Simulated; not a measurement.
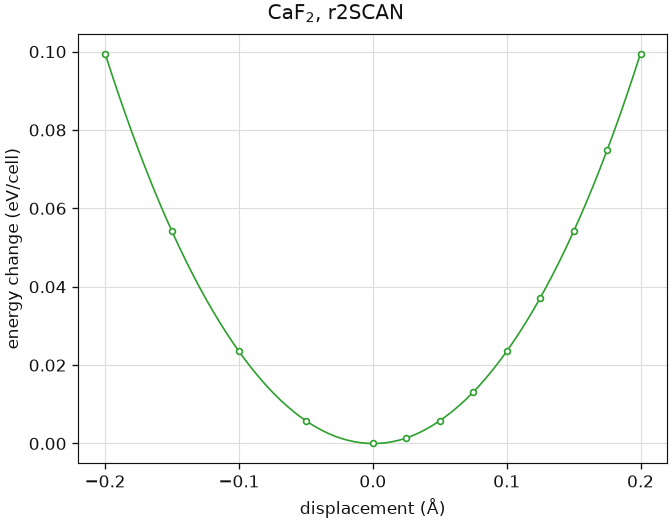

The plot gives the computed energy change against displacement for CaF₂, space group Fm-3m (No. 225).

The given structure:
```yaml
crystal:
  lattice:
    - [0.00000, 2.73125, 2.73125]
    - [2.73125, 0.00000, 2.73125]
    - [2.73125, 2.73125, 0.00000]
  atoms:
    - { symbol: Ca, position: [0.00000, 0.00000, 0.00000] }
    - { symbol: F, position: [0.25000, 0.25000, 0.25000] }
    - { symbol: F, position: [0.75000, 0.75000, 0.75000] }
```

Method: all atoms of one element of a crystal moved along a line, all else fixed, by plane-wave density functional theory with PAW datasets, free energies less that of the undisturbed cell, pressure positive in compression; scalar-relativistic. Level: r2SCAN, no spin polarisation.

wave cutoff 500 eV; k mesh 8×8×8; occupations Gaussian; smearing width 0.05 eV; k shift (0, 0, 0) (mesh steps); start as given; moved element Ca; direction (0.5774, 0.5774, 0.5774) (Cartesian unit vector).

The points at displacement −0.15, −0.05, 0.1 and 0.2 follow from computed ones by symmetry.

From this curve and the settings, what does the calculation give for the force along the direction (sum over moved atoms), pressure and gap on the k mesh at the same points?

The force along the direction (sum over moved atoms) falls from 1.07 eV/Å at displacement −0.200 Å to −1.07 eV/Å at 0.200 Å, and changes sign near 0.000 Å. The pressure goes from 0.625 GPa at displacement −0.200 Å to 0.625 GPa at 0.200 Å, not monotonically, with a low of −1.116 GPa at 0.000 Å, and changes sign near −0.160 Å and 0.161 Å. The gap on the k mesh stays open and runs from 7.912 eV at displacement −0.200 Å to 7.912 eV at 0.200 Å, with its largest value, 7.955 eV, at 0.000 Å.

```csv
displacement (Å),force along the direction (sum over moved atoms) (eV/Å),pressure (GPa),gap on the k mesh (eV)
-0.200,1.07,0.625,7.912
-0.150,0.75,-0.151,7.928
-0.100,0.48,-0.692,7.942
-0.050,0.23,-1.011,7.952
0.000,0.00,-1.116,7.955
0.025,-0.12,-1.090,7.954
0.050,-0.23,-1.011,7.952
0.075,-0.35,-0.878,7.948
0.100,-0.48,-0.692,7.942
0.125,-0.61,-0.450,7.936
0.150,-0.75,-0.151,7.928
0.175,-0.90,0.207,7.920
0.200,-1.07,0.625,7.912
```

Limits of the calculation: reference crystal is not relaxed.

Cost: 9 of the runs behind this (r2SCAN single point; inputs of 3 atoms) took 2.6 to 16 s of wall time each (median 13 s), on one thread of Arm Neoverse V2 or Intel Xeon at 2.5 GHz (Skylake/Cascade Lake). Launch command: `dft run input.yaml --threads 1 --pin off --max-ram 2560MiB --backend cpu --events-out ev --progress --plain --runs-dir out`. The hosts were shared, so the times are rough. The program was a development build.
